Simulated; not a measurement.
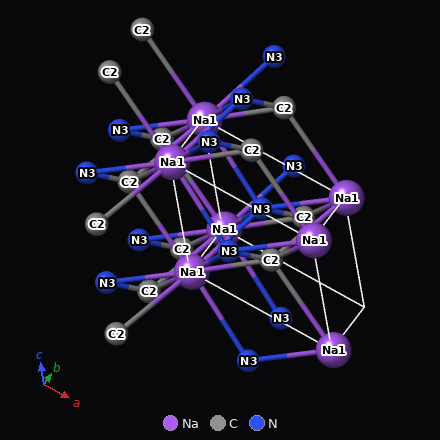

The system is NaCN (Imm2, No. 44; 3 atoms in the cell); the picture shows the reference structure. The cell is strained homogeneously, by one strain along x and y and another along z, with fractional coordinates fixed (x along [1 0 0], z along [0 0 1] of the conventional cell). First axis: strain along x and y. Second axis: strain along z. The grid has 5 × 5 points. Energies: meV/atom, counted from the lowest grid point. The reference cell is the one listed in the database, not relaxed at this level. Level of theory: DFT PBE, scalar-relativistic, plane waves, PAW. Settings: cutoff 420 eV, k-mesh 8×8×8, gaussian smearing 0.05 eV, no spin polarisation.

Its coordinates:

```xyz
3
Lattice="-1.8428 2.8052 2.4149 1.8428 -2.8052 2.4149 1.8428 2.8052 -2.4149" Properties=species:S:1:pos:R:3 pbc="T T T"
Na    0.0000    0.0000    0.0551
C     0.0000    2.8052    0.5609
N     1.8428    0.0000    1.7988
```

Range: strain along x and y from −8 to 8 %; strain along z from −8 to 8 %.

**What landscape does the calculation give?**

The lowest grid point is at strain along x and y = 0 %, strain along z = 0 %. No other kind of well shows on this grid. The highest grid point, strain along x and y = −8 %, strain along z = −8 %, lies 262 meV/atom above the lowest. Round the minimum the two coordinates are weakly coupled (coupling 0.09 in units of the two stiffnesses). The gap on the k-mesh is 5.2 eV at the lowest point and runs from 4.5 to 5.8 eV over the map.

```csv
"strain along z ↓, strain along x and y →",−8,−4,0,4,8
8,160,140,138,149,169
4,67,43,38,47,66
0,37,8,0,7,24
−4,92,58,46,50,65
−8,262,222,205,205,218
```

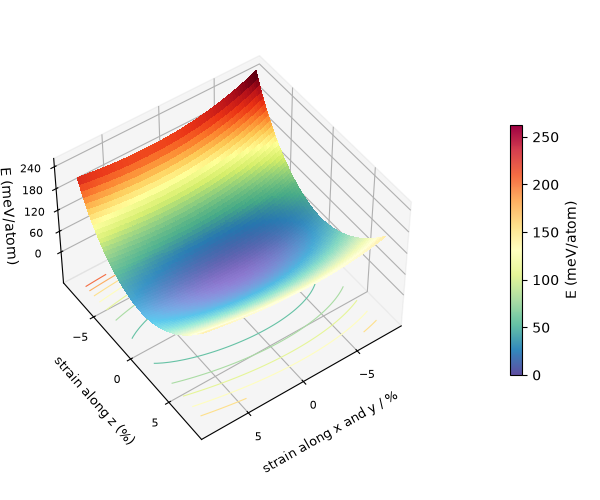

In the figure: a relief with its contours projected below. Between grid points the surface is interpolated.
